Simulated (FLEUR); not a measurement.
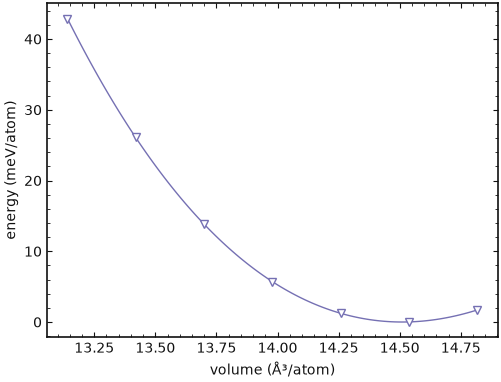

The plot gives the computed energy against volume.

How it was computed, with FLEUR MaX-R8.1 (later development tree): all-electron LAPW DFT, no spin polarisation; energies at scaled volumes of the given cell, shape and fractions fixed, counted from the fit's minimum, third-order Birch-Murnaghan fit. Level: PBE.

### For which of these solids was it computed?
A. ZnO, P6_3mc (No. 186)
B. Si, I4/mmm (No. 139)
C. ScAl, Pm-3m (No. 221)

B, Si: energy from 0.06 meV/atom to 42.90 meV/atom, V0 14.51 Å³/atom, B0 87.4 GPa. The others give: ZnO, energy from 0.11 meV/atom to 50.04 meV/atom, V0 12.32 Å³/atom, B0 130 GPa; ScAl, energy from 0.26 meV/atom to 23.42 meV/atom, V0 19.29 Å³/atom, B0 76.9 GPa.

For Si, limits of the calculation: the atomic fractions, and in a volume scan the shape, are frozen while scaling, which makes layered, chain and framework solids too stiff.

For ZnO, limits of the calculation: the atomic fractions, and in a volume scan the shape, are frozen while scaling, which makes layered, chain and framework solids too stiff.
